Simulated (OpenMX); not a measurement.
# Energy of SmS along an even scaling of the cell

System: SmS (Fm-3m, 2 atoms in the cell).
Method: Kohn-Sham DFT of a periodic cell, PBE, OpenMX 2013 PBE set, spin-polarised (OpenMX 3.8.5).

The 6 runs differ only in the geometry, by an even scaling of the cell at fixed fractional positions. The structure derives from an entry of the Crystallography Open Database.

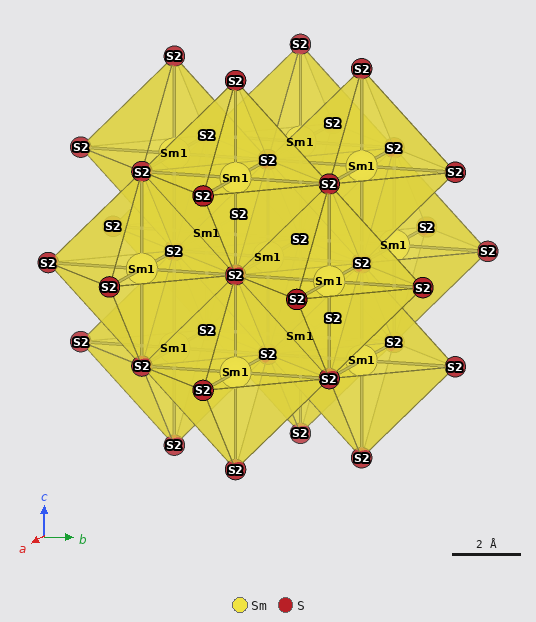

Figure 1. The structure of run 4 (polyhedral view of the cell 4 times as large as that of the calculation, set on its symmetry axes, seen slightly off an axis; polyhedra are completed across the faces of the cell; atoms are numbered from 1 in the order of the input).

## Input of run 4
```
System.CurrrentDirectory             ./
System.Name                          SmS
DATA.PATH                            ./DFT_DATA13
level.of.stdout                      1
level.of.fileout                     1
Species.Number                       2
<Definition.of.Atomic.Species
  Sm  Sm8.0-s3p2d2f1         Sm_PBE13
  S   S7.0-s2p2d1f1          S_PBE13
Definition.of.Atomic.Species>

Atoms.Number                         2
Atoms.SpeciesAndCoordinates.Unit     FRAC
<Atoms.SpeciesAndCoordinates
    1  Sm    0.5000000000    0.5000000000    0.5000000000  10.500  5.500
    2  S     0.0000000000    0.0000000000    0.0000000000   3.000  3.000
Atoms.SpeciesAndCoordinates>

Atoms.UnitVectors.Unit               Ang
<Atoms.UnitVectors
     0.0000000000    2.9400000000    2.9400000000
     2.9400000000    0.0000000000    2.9400000000
     2.9400000000    2.9400000000    0.0000000000
Atoms.UnitVectors>

scf.XcType                           GGA-PBE
scf.SpinPolarization                 on
scf.ElectronicTemperature            580.226
scf.energycutoff                     400.0
scf.maxIter                          160
scf.EigenvalueSolver                 band
scf.Kgrid                            9 9 9
scf.Mixing.Type                      rmm-diisk
scf.Init.Mixing.Weight               0.01
scf.Min.Mixing.Weight                0.001
scf.Max.Mixing.Weight                0.2
scf.Mixing.History                   40
scf.Mixing.StartPulay                15
scf.criterion                        1.0e-8
scf.stress.tensor                    on
MD.Type                              nomd
```

Command:
```bash
openmx SmS.dat -nt 1 > SmS.std
```

Run 5 has the same physical settings and fractional positions; its lattice vectors (Å) are:
```
   0.000000    2.959471    2.959471
   2.959471    0.000000    2.959471
   2.959471    2.959471    0.000000
```

## Results, with one run withheld

| run | volume per atom (Å³) | free energy per atom, from the lowest run given (meV) |
| --- | --- | --- |
| 1 | 23.887 | 19.88 |
| 2 | 24.396 | 9.27 |
| 3 | 24.904 | 2.77 |
| 4 | 25.412 | 0.00 |
| 5 | 25.920 | ? |
| 6 | 26.429 | 3.93 |

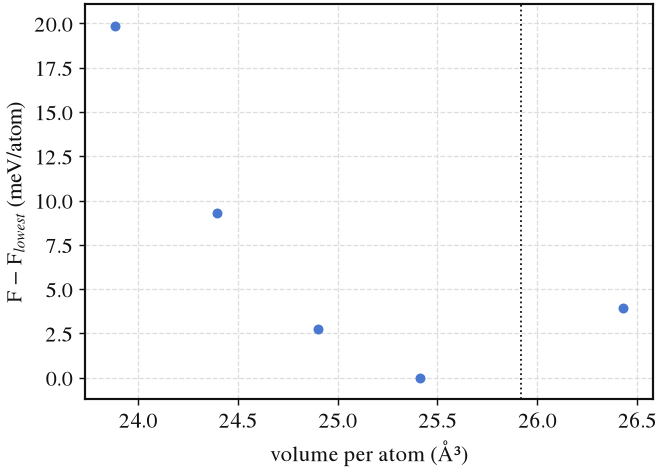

Figure 2. Free energy per atom of the runs given; the dotted line marks run 5.

What should run 5 give?

A cubic polynomial in V^(−2/3) (the Birch–Murnaghan form), fitted to the 5 runs given, misses them by at most 0.01 meV per atom. With x = V^(−2/3) − 0.11702 Å⁻², it reads F = 2.1351 + 2528.6 x + 6.9117e+05 x² + 1.9869e+06 x³ (meV per atom). At run 5 it gives 0.49 meV per atom, and the run itself gives 0.47. The fit has its minimum at 25.583 Å³ per atom, where V d²F/dV² gives 50.2 GPa: the bulk modulus at this level, since symmetry fixes the shape and the positions.

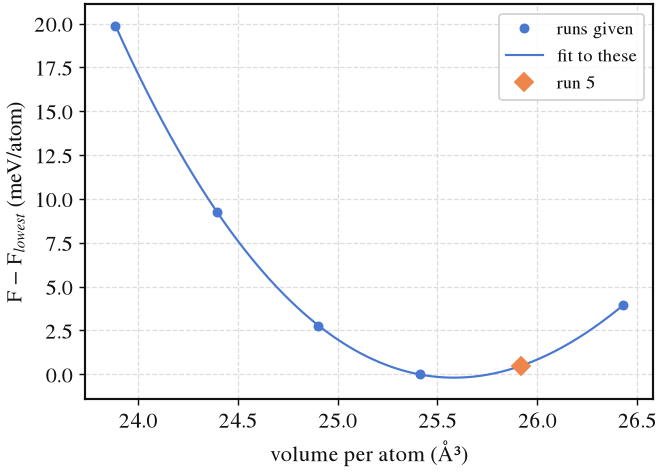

Figure 3. The fit and the withheld run.

## Some lines of the output (run 5)
```
[...]
  Cell_Volume =    349.839356895238 (Bohr^3)
        Total energy (Hartree) at MD = 1
   kloop=0
   kloop=1
   kloop=364
```

Notes: With a small basis of atomic orbitals these values can differ much from converged plane-wave results.

Timing: 6 timed runs behind this (PBE single point; inputs of 2 atoms) took 5.5 to 6.8 min of wall time each (median 5.9 min), on one thread of Arm Neoverse V2. The hosts were shared with other jobs.
